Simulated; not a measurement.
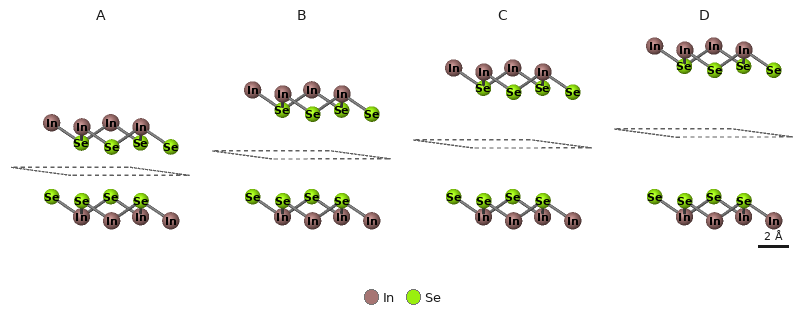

Frames of a one-coordinate scan of solid InSe (P6_3/mmc). A ball-and-stick model of the layers on both sides of the dashed plane, seen from the side, nearly along that plane.

These are results of an electronic-structure code, DFT PBE+D3(BJ), scalar-relativistic, plane waves, PAW, not measurements. (plane-wave cutoff 420 eV; k-point mesh 9 × 9 × 2; occupations gaussian; smearing width 0.03 eV; no spin polarisation). Energies (free energies at the smearing named) are counted from the relaxed crystal.

### Which coordinate changes from frame to frame?

The crystal is pulled apart rigidly along the normal of the (0 0 1) plane of the conventional cell, at a cut between a plane of Se below and one of Se above, 3.01 Å apart. In the frames the opening is 0.75 Å (A), 3.00 Å (B), 4.50 Å (C), 6.00 Å (D). One cut stands in each cell, which starts 16.8 Å high; nothing is relaxed, and the dashed outline marks the cut. Their energies are 0.073 J/m², 0.248 J/m², 0.278 J/m², 0.291 J/m².

Run times: 12 of the runs behind this (PBE+D3(BJ) single point; inputs of 8 atoms) took 9.8 to 25 s of wall time each (median 12 s), on 2 threads of Arm Neoverse V1. The hosts were shared, so the times are rough. The program was a development build.
